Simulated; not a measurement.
System: C, space group P6_3/mmc (No. 194).

Starting cell:
```xyz
4
Lattice="2.4792 0.0000 0.0000 -1.2396 2.1470 0.0000 0.0000 0.0000 4.1276" Properties=species:S:1:pos:R:3 pbc="T T T"
C     0.0000    1.4314    0.2596
C     1.2396    0.7157    2.3233
C     0.0000    1.4314    1.8042
C     1.2396    0.7157    3.8680
```

How it was computed, with an electronic-structure code: infrared-active and silent optical phonons at the zone centre of an insulator with atoms at rest in the given cell, intensity summed over the level, zero macroscopic field, imaginary frequencies are negative; PAW. Level: PBE, no spin polarisation.

```json
{"setting": "wave cutoff", "value": "420 eV"}
{"setting": "k mesh", "value": "12×12×6"}
{"setting": "occupations", "value": "fixed"}
{"setting": "pressure", "value": "18 GPa"}
```

What does the calculation give for the zone-centre optical phonon frequencies (the three acoustic modes are left out)?

No frequency is imaginary, so the structure is stable to these displacements (zone-boundary modes weren't tested here). The highest mode lies at 1344.5 cm⁻¹. The optical modes lie at 530.6 (×2), 1101.8, 1234.4 (×2), 1266.3, 1316.5, 1344.5 (×2) cm⁻¹.

| frequency (cm⁻¹) | degeneracy |
| --- | --- |
| 530.6 | 2 |
| 1101.8 | 1 |
| 1234.4 | 2 |
| 1266.3 | 1 |
| 1316.5 | 1 |
| 1344.5 | 2 |

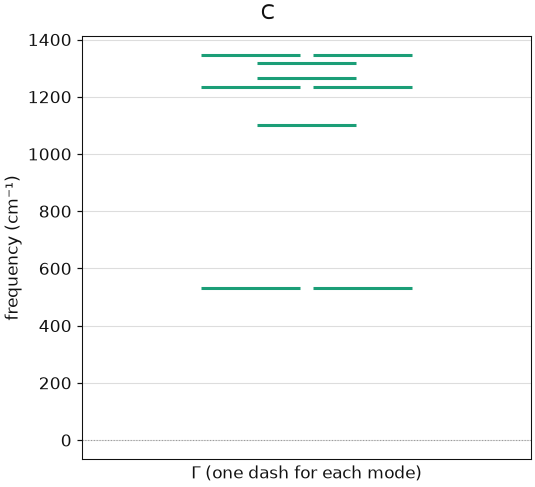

Keep in mind: response not fully shown to be converged on the k mesh.

Cost: the PBE phonon run behind this took 20 s (wall time) on one thread of AMD EPYC 9R45 (Zen 5), with a peak memory of 0.66 GiB. Command: `dft run input.yaml --threads 1 --pin off --max-ram 3072MiB --backend cpu --events-out ev --progress --plain --runs-dir out`. The host was shared with other jobs. The program was a development build.
